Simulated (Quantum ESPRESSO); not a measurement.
# A series of single points on Te

System: Te (C2/m, 3 atoms in the cell).
Method: Kohn-Sham DFT of a periodic cell, r2SCAN, SG15 PBE 1.2, no spin polarisation (Quantum ESPRESSO 7.5).

The 7 runs differ only in the geometry, by an even scaling of the cell at fixed fractional positions. The structure derives from a Materials Project entry.

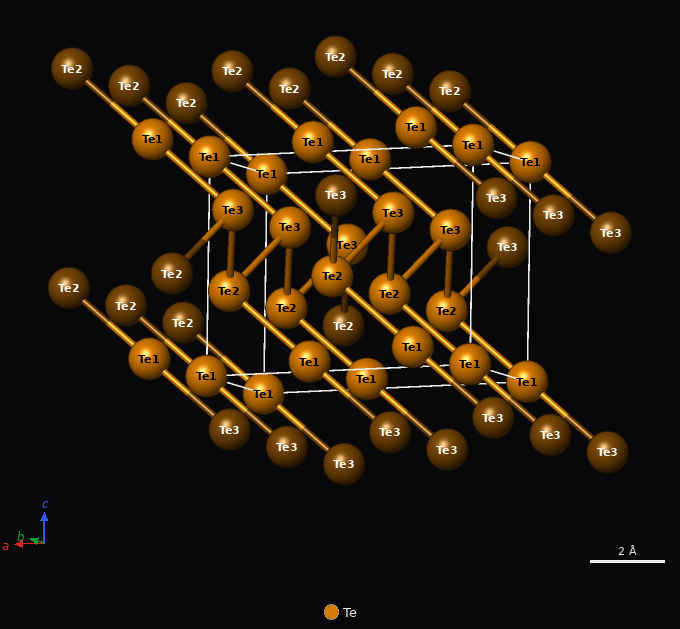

Figure 1. The structure of run 4 (ball-and-stick view of the cell 2 times as large as that of the calculation, set on its symmetry axes, repeated 1 × 2 × 1, seen at an oblique angle; neighbours outside the cell are drawn fainter; atoms are numbered from 1 in the order of the input). An atom can appear more than once, as a periodic image.

**Input of run 4**
```
&CONTROL
  calculation = 'scf'
  prefix = 'pwscf'
  outdir = './tmp'
  pseudo_dir = './pseudo'
  tprnfor = .true.
  tstress = .true.
  disk_io = 'nowf'
/
&SYSTEM
  ibrav = 0
  nat = 3
  ntyp = 1
  ecutwfc = 70
  nbnd = 33
  input_dft = 'r2scan'
  occupations = 'smearing'
  smearing = 'fd'
  degauss = 0.00367493
  nosym = .true.
  nr1 = 48
  nr2 = 48
  nr3 = 64
/
&ELECTRONS
  conv_thr = 1d-08
  electron_maxstep = 120
  mixing_beta = 0.5
/
ATOMIC_SPECIES
Te   127.6000 Te_ONCV_PBE-1.2.upf
CELL_PARAMETERS angstrom
   3.8202894285   -2.1482026000    0.0000000000
   3.8202894285    2.1482026000    0.0000000000
  -0.0942908673    0.0000000000    5.9760906531
ATOMIC_POSITIONS crystal
Te     0.0000000000    0.0000000000    0.0000000000
Te     0.3094466100    0.3094466100    0.3388094900
Te     0.6905533900    0.6905533900    0.6611905100
K_POINTS automatic
3 3 2 0 0 0
```

Command:
```bash
OMP_NUM_THREADS=1 mpirun -n 2 pw.x -in pw.in > pw.out
```

Run 6 differs from it as follows:
```diff
-   3.8202894285   -2.1482026000    0.0000000000
-   3.8202894285    2.1482026000    0.0000000000
-  -0.0942908673    0.0000000000    5.9760906531
+   3.8705621598   -2.1764716655    0.0000000000
+   3.8705621598    2.1764716655    0.0000000000
+  -0.0955316789    0.0000000000    6.0547324433
```

**Results, with one run withheld**

| run | volume per atom (Å³) | free energy per atom, from the lowest run given (meV) | pressure (GPa) |
| --- | --- | --- | --- |
| 1 | 30.734 | 24.93 | 3.92 |
| 2 | 31.388 | 11.65 | 2.59 |
| 3 | 32.042 | 3.52 | 1.39 |
| 4 | 32.696 | 0.00 | 0.33 |
| 5 | 33.350 | 0.58 | −0.62 |
| 6 | 34.004 | ? | ? |
| 7 | 34.658 | 12.36 | −2.22 |

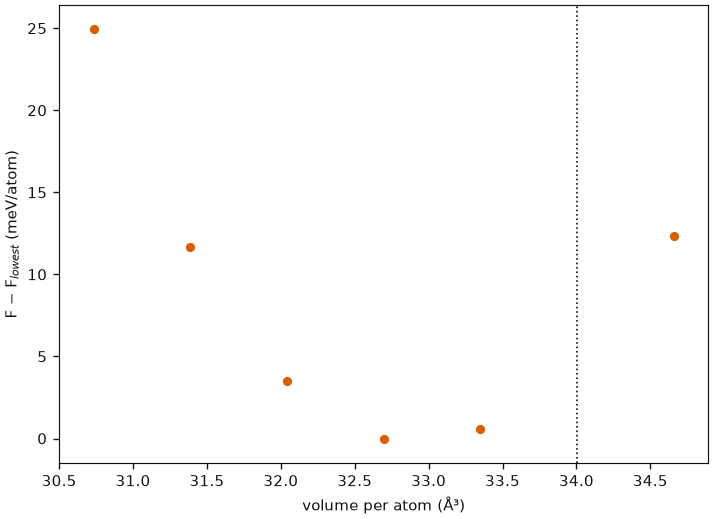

Figure 2. Free energy per atom of the runs given; the dotted line marks run 6.

What should run 6 give?

A cubic polynomial in V^(−2/3) (the Birch–Murnaghan form), fitted to the 6 runs given, misses them by under 0.01 meV per atom. With x = V^(−2/3) − 0.09832 Å⁻², it reads F = 0.87752 + 2313.3 x + 1.1992e+06 x² + 4.2344e+06 x³ (meV per atom). At run 6 it gives 4.83 meV per atom, and the run itself gives 4.84. The slope of the fit gives a pressure −dF/dV of −1.46 GPa there, and the run prints −1.47 GPa. The fit has its minimum at 32.922 Å³ per atom, where V d²F/dV² gives 48.7 GPa. Cell shape and fractional positions are held, so this is the stiffness under even scaling; the relaxed bulk modulus wasn't computed and can be far lower in a crystal of layers, chains or molecules like this one.

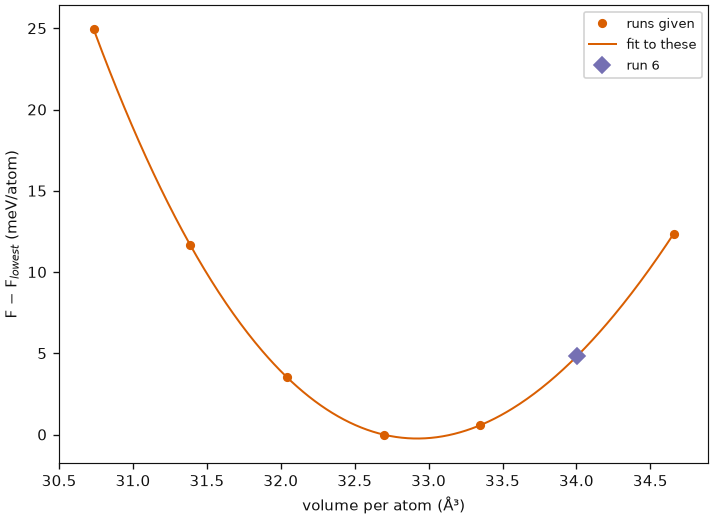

Figure 3. The fit and the withheld run.

**Some lines of the output (run 6)**
```
[...]
     total energy              =    -521.74330626 Ry
     total energy              =    -521.71740541 Ry
     total energy              =    -521.76366815 Ry
     total energy              =    -521.76690897 Ry
     total energy              =    -521.76698343 Ry
     total energy              =    -521.76700116 Ry
     total energy              =    -521.76700817 Ry
     total energy              =    -521.76700912 Ry
     total energy              =    -521.76700914 Ry
     the Fermi energy is     9.3978 ev
!    total energy              =    -521.76700914 Ry
     The total energy is F=E-TS. E is the sum of the following terms:
     Computing stress (Cartesian axis) and pressure
          total   stress  (Ry/bohr**3)                   (kbar)     P=      -14.67
```

Notes: Further notes kept with the run: potentials made for another functional. Points of doubt noted for this run: coarse mesh; potentials made for another functional. The k-point mesh may be coarse for a cell of this size, so the results may not be converged.

Cost: 7 timed runs behind this (r2SCAN single point; inputs of 3 atoms) needed 62 to 69 s of wall time each (median 68 s), on 2 MPI ranks of Arm Neoverse V1. The hosts were shared with other jobs.
